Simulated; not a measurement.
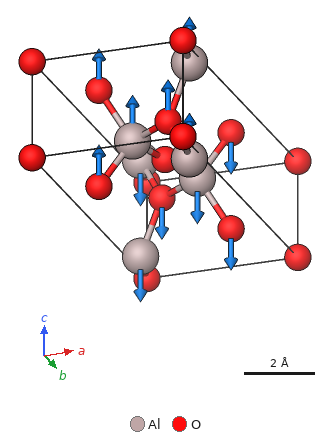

The lowest optical mode of solid Al$_{2}$O$_{3}$, space group Pnnm (No. 58), at the zone centre. Displacements are drawn as blue arrows; their common scale and sign are arbitrary. A ball-and-stick model of the cell of the calculation, seen from a free direction.

These are results of an electronic-structure code, DFT LDA, scalar-relativistic, plane waves, PAW, not measurements.

Input
```yaml
crystal:
  lattice:
    - [4.5925856802, 0.0, 0.0]
    - [0.0, 9.5731211224, 0.0]
    - [0.0, 0.0, 2.9745879087]
  atoms:
    - { symbol: Al, position: [0.4138788425, 0.3309999376, 0.5] }
    - { symbol: Al, position: [0.5861211575, 0.6690000624, 0.5] }
    - { symbol: Al, position: [0.9138788425, 0.1690000624, 0.0] }
    - { symbol: Al, position: [0.0861211575, 0.8309999376, 0.0] }
    - { symbol: O, position: [0.7315554157, 0.2226862084, 0.5] }
    - { symbol: O, position: [0.0, 0.0, 0.0] }
    - { symbol: O, position: [0.7684445843, 0.7226862084, 0.0] }
    - { symbol: O, position: [0.2315554157, 0.2773137916, 0.0] }
    - { symbol: O, position: [0.2684445843, 0.7773137916, 0.5] }
    - { symbol: O, position: [0.5, 0.5, 0.5] }
basis:
  ecutwfc: 420
kpoints:
  mp_grid: { grid: [6, 4, 8] }
hamiltonian:
  xc: lda
scf:
  occupations: { method: gaussian, width: 0.05 }
output:
  eigenvalues: true
phonons:
  method: fd
  supercell: [1, 1, 1]
  amplitude: 0.02
  eigenvectors: true
  dielectric: false
```

Command:
```bash
dft run input.yaml --threads 2 --pin off --max-ram 5120MiB --backend cpu --events-out ev --progress --plain --runs-dir out
```

Frequencies are those without the non-analytic (LO–TO) term.

Is the structure stable against all modes at this point?

Answer. Yes: this softest mode has a real frequency, and so have all others here. That speaks for this wave vector alone: the rest of the zone isn't judged here. This is the B₂g mode at 56 cm⁻¹, the lowest optical level, Raman-active by symmetry. The O (2a) atoms stay at rest; all motion is along c; atoms of one kind move against one another, with no net shift of any sublattice; the Al–O bond lengths don't change to first order, so for these it is a bending, tilting or sliding motion; the kinetic energy is shared as Al 64 %, O 36 %.

Timing: a run of the LDA phonon calculation behind this needed 2.8 min of wall time on 2 threads of Intel Xeon Platinum 8488C (Sapphire Rapids), with a peak memory of 0.72 GiB. The host was shared, so the time is rough. The program was a development build.
